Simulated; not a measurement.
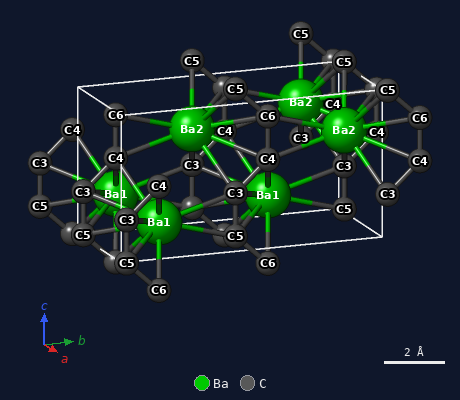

This is a symmetric starting cell of BaC2 (made from another compound by putting Ba in place of Ca). A ball-and-stick model of the conventional cell (2 times the calculation's cell), seen slightly off an axis. Lengths and directions refer to the drawn axes.

These are results of an electronic-structure code, DFT PBE, scalar-relativistic, plane waves, PAW, not measurements. Settings: plane-wave cutoff 420 eV; k-point mesh 10 × 10 × 8; occupations gaussian; smearing width 0.1 eV; no spin polarisation.

The variant: The cell is strained by −0.5 % along b, −1.1 % along a, −6.8 % along c (volume −8.2 %) and atoms are displaced by up to 0.11 Å (root mean square over those that move 0.10 Å) relative to the cell: Ba1 0.09 Å along +b, C6 0.11 Å roughly along +c. No relaxation follows. The starting cell wasn't computed here and needn't be at equilibrium, so the pressure needn't be due to the change alone.

### What is the effect?

The pressure is 18.5 GPa (not all of it need come from the change, since the unchanged cell can be under pressure at this level too). The principal stresses (compression positive) are 24.6 GPa along a, 23.8 GPa along b, 7.1 GPa along c. The largest forces, 3.2 eV/Å, act on C3, C4, C5 and C6; on C4 it points roughly along +c. The forces mostly point back along the displacements (cosine −0.78). Near-neighbour distances before and after: C–C 1.563 → 1.353 Å, Ba–C 2.802 → 2.679 Å, C–C 1.493 → 1.602 Å, Ba–C 2.835 → 2.770 Å. The space group stays Cmcm (No. 63).

The changed structure in the same view:

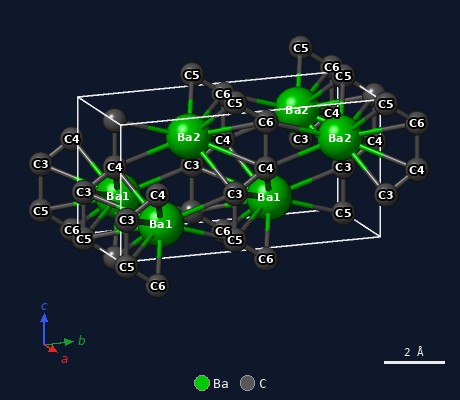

Timing: the PBE single point behind this (6 atoms in its input) took 39 s (wall time) on one thread (processor not recorded). The program was a development build.
